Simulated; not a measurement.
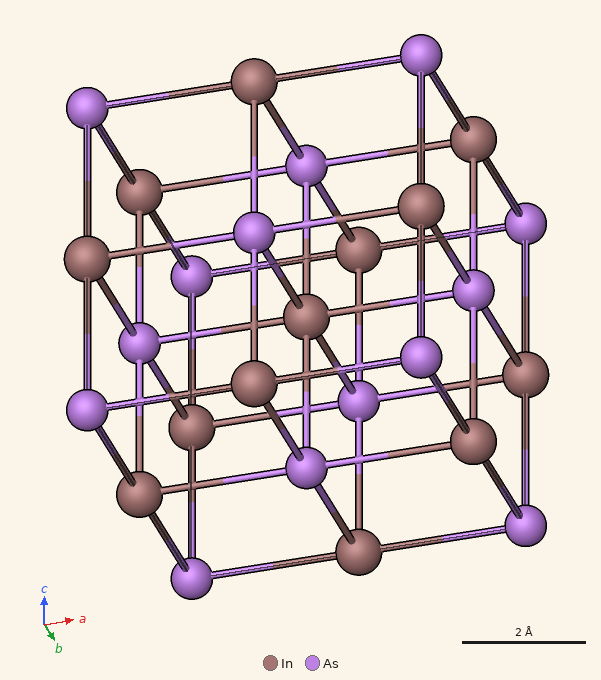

The figure gives a ball-and-stick picture of the atoms, viewed from a general direction. The box is the conventional unit cell; atoms on or close to its faces, edges and corners are drawn wherever they repeat.

Q: What is the chemical formula?

A: InAs. The cell holds 4 In, 4 As, counting shared atoms by their share.

Q: What structure family is shown?

A: Rock salt (NaCl type).

Q: Describe the environment of the In atoms.

A: Each In has six As in an octahedral arrangement at about 2.9 Å.

It goes back to a structure listed in the Materials Project. The cell was then strained or its atoms displaced on purpose. A calculation with the program used it as input.

Run time: the r2SCAN single point behind this (2 atoms in its input) took 12 s (wall time) on one thread (processor not recorded). The program was a development build.
